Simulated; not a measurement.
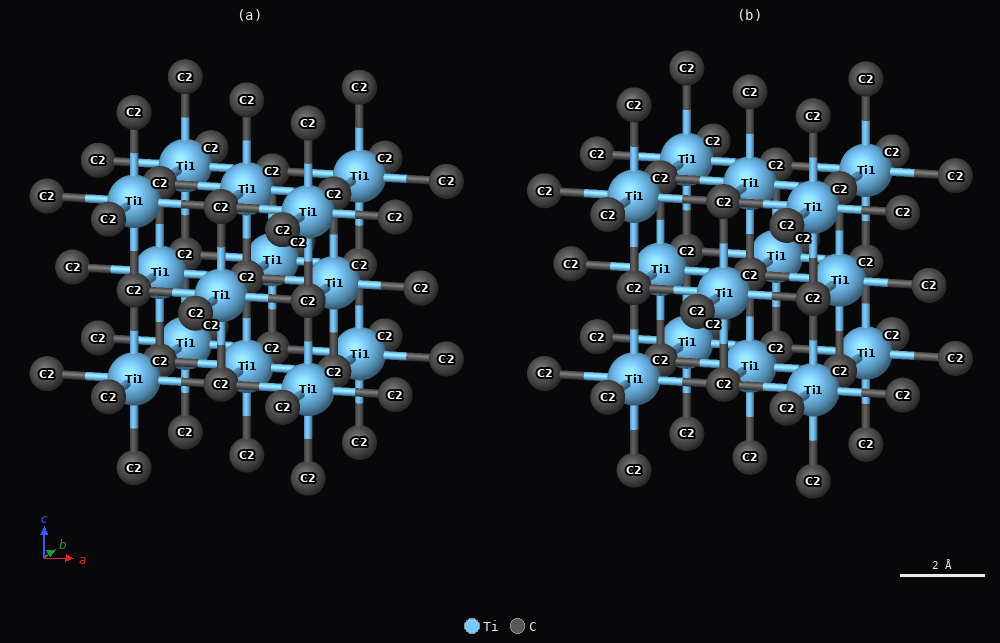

Left: a symmetric starting cell of TiC. Right: the same structure after one change, at the same scale. Style: ball-and-stick. Shown: the conventional cell (4 times the calculation's cell), slightly off an axis. Lengths and directions refer to the drawn axes.

All numbers below come from an electronic-structure code, DFT PBEsol, scalar-relativistic, plane waves, PAW. Settings: plane-wave cutoff 420 eV; k-point mesh 16 × 16 × 16; occupations gaussian; smearing width 0.1 eV; no spin polarisation.

Question: What distinguishes the right structure from the left one?

Answer: All lengths are scaled by +2.9 % (volume +8.9 %), the atoms keeping their fractional coordinates. No relaxation follows. The starting cell wasn't computed here and needn't be at equilibrium, so the pressure needn't be due to the change alone.

Question: What does the change do?

Answer: The pressure is −23.4 GPa (not all of it need come from the change, since the unchanged cell can be under pressure at this level too). All forces vanish by symmetry. Some distances before and after: C–Ti 2.164 → 2.226 Å. The space group stays Fm-3m (No. 225).

Time and hardware: the PBEsol single point behind this (2 atoms in its input) took 2.6 s on one thread (processor not recorded). The program was a development build.
